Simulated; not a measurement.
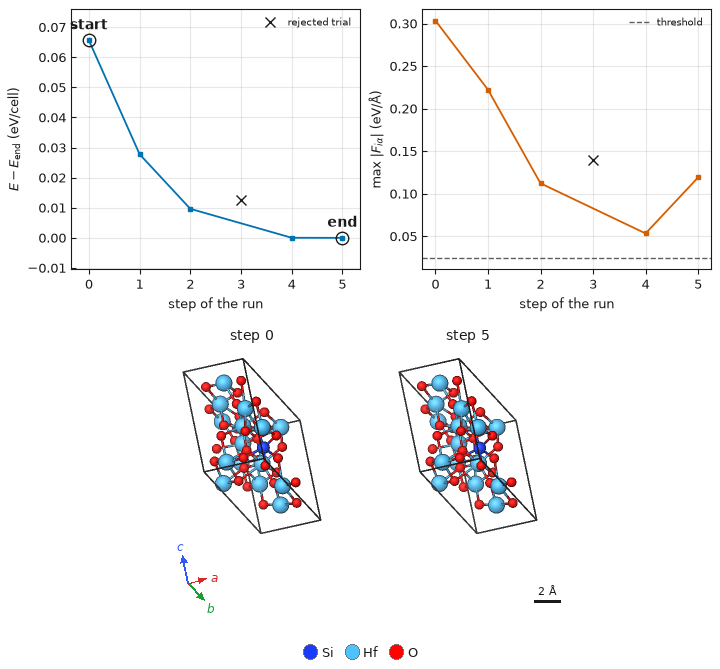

First and last geometry of a relaxation of a defect cell of composition Hf15SiO32 (cell charge −1), with the history of the run. Style: ball-and-stick. Shown: the cell of the calculation, from a free direction.

Case: Si on a Hf site (a), charge -1, atoms relaxed at the host's cell.

Computed with an electronic-structure code, DFT PBE, scalar-relativistic, plane waves, PAW. Set-up: plane-wave cutoff 420 eV; k-point mesh 2 × 2 × 2; occupations gaussian; smearing width 0.01 eV; mesh shifted by (0.5, 0.5, 0.5); collinear spin; atoms relaxed in a fixed cell; force threshold 0.025 eV/Å; at most 45 steps.

Question: What do the curves and the structures tell?

Answer: The run was cut off at its time limit before the relaxation converged, so the last structure is only a point on the way. The largest move is that of an O atom, 0.068 Å roughly along [1 −1 3]. Largest moves by element: O 0.068 Å, Si 0.038 Å, Hf 0.038 Å. The cell doesn't change. Among the contacts that change: Hf–O 2.323 → 2.261 Å, Hf–O 2.361 → 2.302 Å, Hf–O 2.492 → 2.544 Å, Hf–O 2.406 → 2.365 Å. Bond angles that change, for instance: Hf–O–Hf 129.7° → 133.3°, Hf–O–Hf 105.0° → 102.2°, Hf–O–Hf 106.2° → 108.7°. The energy falls by 65.6 meV per cell of the calculation in 4 accepted moves (5 points after the start). The largest force component goes from 0.3 to 0.12 eV/Å. The line search rejected the trial step at point 3 of the run, counted from 0. The run took 8.8 min on 4 threads of AMD EPYC 7B13 (Zen 3), with other jobs on the host, peak memory 4.1 GiB.

Limits of the set-up: the cell is charged, on a uniform background, and energies carry no finite-size correction.
